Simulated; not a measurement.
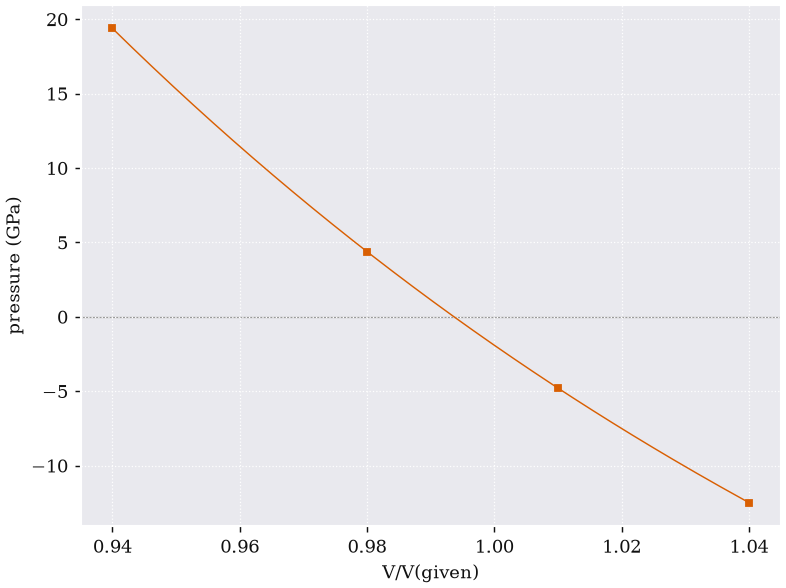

The plot gives the computed pressure against V/V(given).

Computed with an electronic-structure code: periodic Kohn-Sham DFT of a crystal at fixed atoms, scaled to the stated factor times the given cell; pressure positive in compression, energy less spherical unpolarised free atoms. Level: PBEsol.

For which of these solids was it computed?
A. Ba, Im-3m (No. 229), 62.5 Å³/atom
B. AgI, Fm-3m (No. 225), 27.9 Å³/atom
C. IrO₂, P4_2/mnm (No. 136), 10.6 Å³/atom

C, IrO₂: pressure from −12.5 GPa to 19.4 GPa. The others give: AgI, pressure from −3.548 GPa to 0.009 GPa; Ba, pressure from −0.877 GPa to −0.087 GPa.

For AgI, limits of the calculation: PAW files made with PBE; no spin-orbit coupling on heavy atoms; small gap, it may come from the mesh.

For Ba, limits of the calculation: no spin-orbit coupling on heavy atoms; the volumes run don't bracket the minimum of the energy, so any equilibrium value is extrapolated.

For IrO₂, limits of the calculation: PAW files made with PBE; field gradient without spin-orbit coupling on heavy atoms; no gap: field gradients move with the k mesh; no spin-orbit coupling on heavy atoms; the atomic fractions, and in a volume scan the shape, are frozen while scaling, which makes layered, chain and framework solids too stiff.

Timing: 13 timed runs behind this needed 2.2 to 5.1 s of wall time each (median 3.1 s), on 1 to 2 threads of Intel Xeon 6975P-C (Granite Rapids) or Intel Xeon Platinum 8488C (Sapphire Rapids). Launch command of the longest: `dft run input.yaml --threads 1 --pin off --max-ram 3072MiB --backend cpu --events-out ev --progress --plain --runs-dir out`. The hosts were shared, so the times are rough. The program was a development build.
